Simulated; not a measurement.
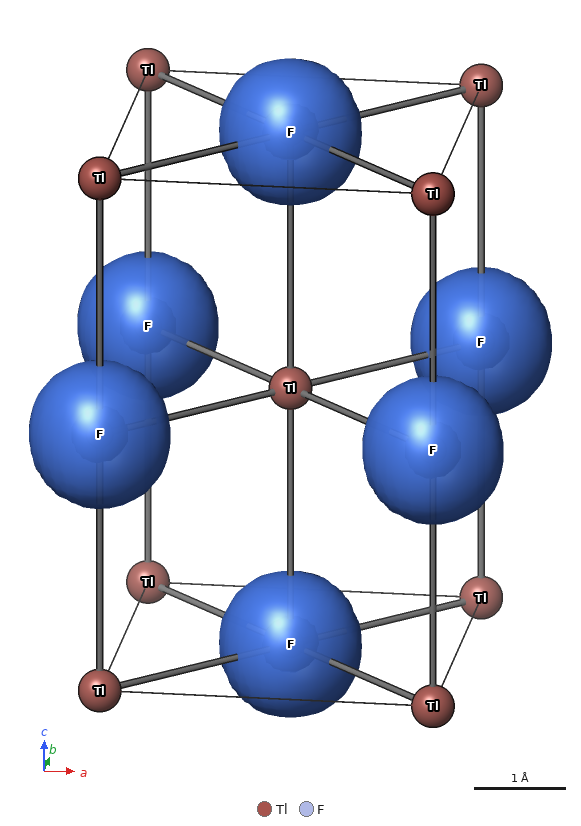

TlF. Isosurface of the ELF at 0.7 (blue), seen at an oblique angle. Core shells and regions of very low density are left out. Sticks mark near contacts.

Space group I4/mmm; computed pressure about 5 GPa in this cell.

Method: Kohn-Sham DFT of a periodic cell, PBE, built-in PAW.

In a PAW calculation such maps are meaningful between the atoms, not at the nuclei.

> Identify the bonds, lone pairs and shells in this picture.

At this value the surface marks out two regions wrapped around F (the valence shell of each), counted in one cell of 4 atoms. Regions shared between cells count once. Profiles from the grid: Tl–F (2.63 Å): the ELF is about 0.10 at the midpoint; no shared electron pair shows on this line. Tl–F (3.00 Å): the ELF is about 0.10 at the midpoint (no shared electron pair shows on this line).

Run time: the PBE single point behind this (2 atoms in its input) took 2.3 s (wall time) on 2 threads of Arm Neoverse V1, with a peak memory of 0.34 GiB. The host was shared, and the program was a development build.
